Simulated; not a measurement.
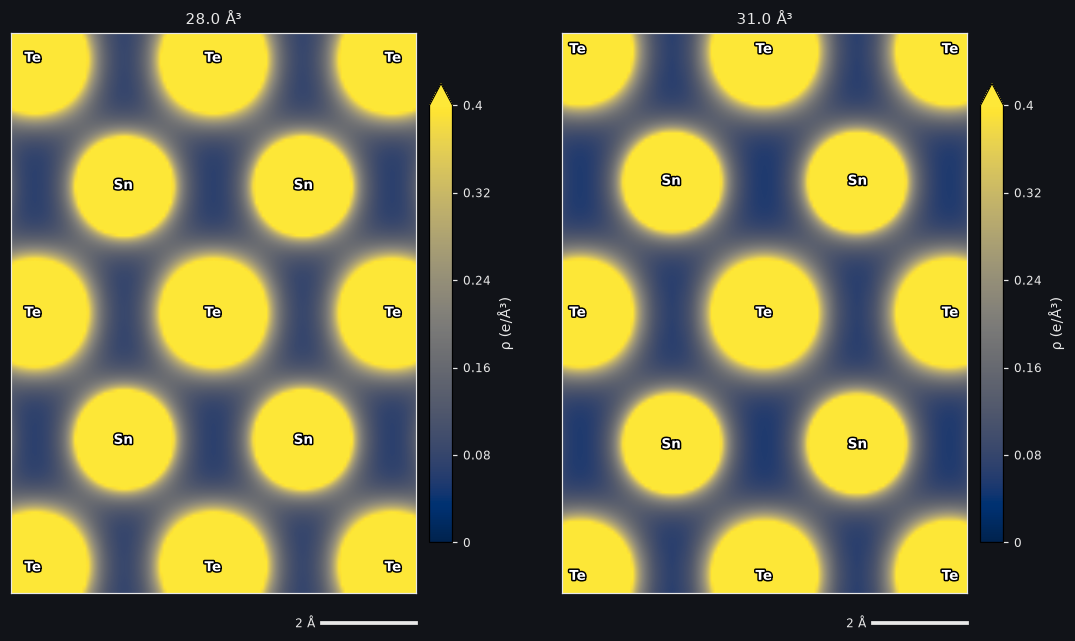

SnTe. The valence electron density of cells scaled evenly to different volumes (given per atom above each panel), on the (110) plane of each (indices in the axes of the cell below), at one length scale and on one colour scale.

A structure from a database of computed crystals, not necessarily the ambient phase.

Theory: Kohn-Sham DFT of a periodic cell, PBE, built-in PAW.

The density is the valence pseudo-density of a PAW calculation; it isn't the true density close to the nuclei.

The largest cell:

```xyz
2
Lattice="3.9561 0.0000 0.0000 0.0000 3.9561 0.0000 0.0000 0.0000 3.9561" Properties=species:S:1:pos:R:3 pbc="T T T"
Te    1.9780    1.9780    1.9780
Sn    0.0000    0.0000    0.0000
```

| volume (Å³/atom) | Sn–Te contact in the plane (Å) | ρ at its midpoint (e/Å³) | pressure (GPa) | 
| --- | --- | --- | --- |
| 27.98 | 3.313 | 0.174 | 1.4 | 
| 29.77 | 3.382 | ? | ? | 
| 30.96 | 3.426 | 0.146 | −2.1 | 

Q: What values belong in the row with question marks?

A: Over the known rows ln ρ falls by 1.55 per Å of Sn–Te distance (the line through the two), which gives 0.156 e/Å³ at 3.382 Å; the calculation gives 0.156 e/Å³. For the pressure, a straight line in volume between the neighbouring rows gives −0.7 GPa; the calculation gives −1.0.

Cost: 3 timed runs behind this (PBE single point; inputs of 2 atoms) needed 1.8 to 2 s of wall time each, on 2 threads of Arm Neoverse N1. Launch command: `dft run input.yaml --threads 2 --pin off --max-ram 5120MiB --backend cpu --events-out ev --progress --plain --runs-dir out`. The hosts were shared with other jobs. The program was a development build.
